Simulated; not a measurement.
System: MnW12S26 (cell charge +1, with a compensating background) (cell with a defect).

The calculation's input:

```
crystal:
  lattice:
    - [-4.781620989, -4.601116942, 7.4744493696]
    - [6.375494652, -1.8404467768, 7.4744493696]
    - [-1.593873663, 6.4415637188, 7.4744493696]
  atoms:
    - { symbol: Mn, position: [0.6825706592, 0.0747292684, 0.2451464249], spin: 4.0 }
    - { symbol: W, position: [0.002810016, 0.0040641189, -0.0046133145] }
    - { symbol: W, position: [0.4650515474, 0.3836562968, 0.1535005481] }
    - { symbol: W, position: [0.9234368733, 0.7725740855, 0.3062443962] }
    - { symbol: W, position: [0.3857911752, 0.1534930662, 0.4628428612] }
    - { symbol: W, position: [0.846936779, 0.5401525798, 0.6151260621] }
    - { symbol: W, position: [0.7752054167, 0.3079362487, 0.9191957906] }
    - { symbol: W, position: [0.2323449327, 0.6930658534, 0.0768096418] }
    - { symbol: W, position: [0.1553043522, 0.4634368603, 0.3834631004] }
    - { symbol: W, position: [0.6147886648, 0.8475508607, 0.5397866089] }
    - { symbol: W, position: [0.0791473219, 0.2325863928, 0.6904899459] }
    - { symbol: W, position: [0.5406463939, 0.615142586, 0.8464285082] }
    - { symbol: W, position: [0.308076115, 0.9233171964, 0.7707495874] }
    - { symbol: S, position: [0.0972550117, 0.4825377273, 0.6325098146] }
    - { symbol: S, position: [0.4056453188, 0.4037342997, 0.402571895] }
    - { symbol: S, position: [0.8656049085, 0.7903346916, 0.5561299583] }
    - { symbol: S, position: [0.3281579911, 0.1729190157, 0.7115659094] }
    - { symbol: S, position: [0.7900835064, 0.5581673739, 0.8653419838] }
    - { symbol: S, position: [0.2505771231, 0.9428299313, 0.0201922039] }
    - { symbol: S, position: [0.1730449473, 0.7139199926, 0.3253380044] }
    - { symbol: S, position: [0.635031763, 0.0949704125, 0.4764511419] }
    - { symbol: S, position: [0.5576636673, 0.8654229904, 0.7893032796] }
    - { symbol: S, position: [0.022608602, 0.2517833265, 0.9392785624] }
    - { symbol: S, position: [0.4830616452, 0.6332059353, 0.0959183253] }
    - { symbol: S, position: [0.9290408744, 0.0270776068, 0.2454932987] }
    - { symbol: S, position: [0.7163522908, 0.3105877651, 0.17555806] }
    - { symbol: S, position: [0.9571717822, 0.3424780864, 0.4924701308] }
    - { symbol: S, position: [0.2657609138, 0.2639594598, 0.2626896295] }
    - { symbol: S, position: [0.7257635749, 0.650382228, 0.4161568687] }
    - { symbol: S, position: [0.1877333198, 0.0326556386, 0.5712634093] }
    - { symbol: S, position: [0.6492323546, 0.4171903145, 0.7245353933] }
    - { symbol: S, position: [0.1095627906, 0.8019160324, 0.8793461498] }
    - { symbol: S, position: [0.0329654976, 0.5739065136, 0.1853009503] }
    - { symbol: S, position: [0.4998573987, 0.9576255756, 0.3380197011] }
    - { symbol: S, position: [0.417515209, 0.7251766352, 0.6491955508] }
    - { symbol: S, position: [0.8816167342, 0.1108936378, 0.7984204406] }
    - { symbol: S, position: [0.3430961699, 0.493231191, 0.9559468964] }
    - { symbol: S, position: [0.7951202323, 0.8952099388, 0.1140312814] }
    - { symbol: S, position: [0.5837137642, 0.1798728238, 0.0411350789] }
  host:
    lattice:
      - [1.593873663, 0.9202233884, 7.4744493696]
      - [-1.593873663, 0.9202233884, 7.4744493696]
      - [0.0, -1.8404467768, 7.4744493696]
    atoms:
      - { symbol: W, position: [0.0006774491, 0.0006774491, 0.0006774491] }
      - { symbol: S, position: [0.4040742703, 0.4040742703, 0.4040742703] }
      - { symbol: S, position: [0.2639482806, 0.2639482806, 0.2639482806] }
total_charge: 1
basis:
  ecutwfc: 420
  xc_grid: 2
kpoints:
  mp_grid: { grid: [2, 2, 2], shift: [0.5, 0.5, 0.5] }
hamiltonian:
  xc: pbe
scf:
  occupations: { method: gaussian, width: 0.01 }
output:
  forces: true
  stress: false
  eigenvalues: true
  populations: true
  charged_corrections:
    defect_position: [0.69298514, 0.07760053, 0.23144668]
    epsilon: [[11.5894, 0.0, 0.0], [0.0, 11.5894, 0.0], [0.0, 0.0, 3.2073]]
  write_density: true
  write_potential: true
  elf: true
  volumetric_format: npy
magnetization:
  spin_polarized: true
relax:
  adjacent_minimum: "off"
  f_tol: 0.025
  max_steps: 45
```

Run with:

```sh
dft run input.yaml --threads 4 --pin off --max-ram 10240MiB --backend cpu --events-out ev --progress --plain --runs-dir out
```

The fields are those of the run's last geometry, not of the input's.

The program warned that a starting moment wasn't kept; spin-polarised, but the moments vanished.

Computed with an electronic-structure code, DFT PBE, scalar-relativistic, plane waves, PAW.

Q: Predict the valence pseudo-density and electron localisation function between the atoms.

A: W–S (2.41 Å): ρ is about 0.64 e/Å³ halfway; the ELF peaks at about 0.85 in the valence shell of S, 0.8 Å from its nucleus, and is about 0.50 at the midpoint.

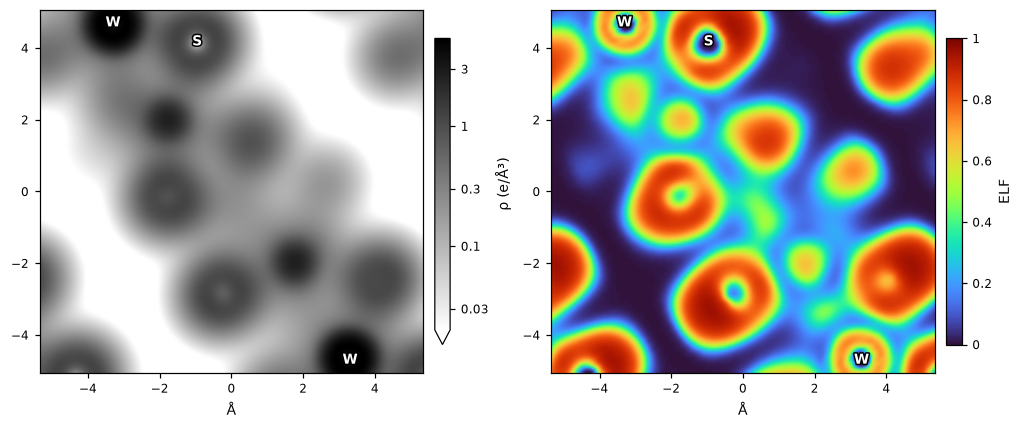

Computed valence pseudo-density and electron localisation function on the (100) plane of the calculation cell, in this order. Atoms just off the plane (W, 0.7 Å away and S, 0.3 Å away) can leave unmarked features too.

The PBE relaxation behind this (39 atoms in its input) took 4.1 min of wall time on 4 threads of Intel Xeon 6975P-C (Granite Rapids), with a peak memory of 3.9 GiB. The machine was shared, so the time is rough. The program was a development build.
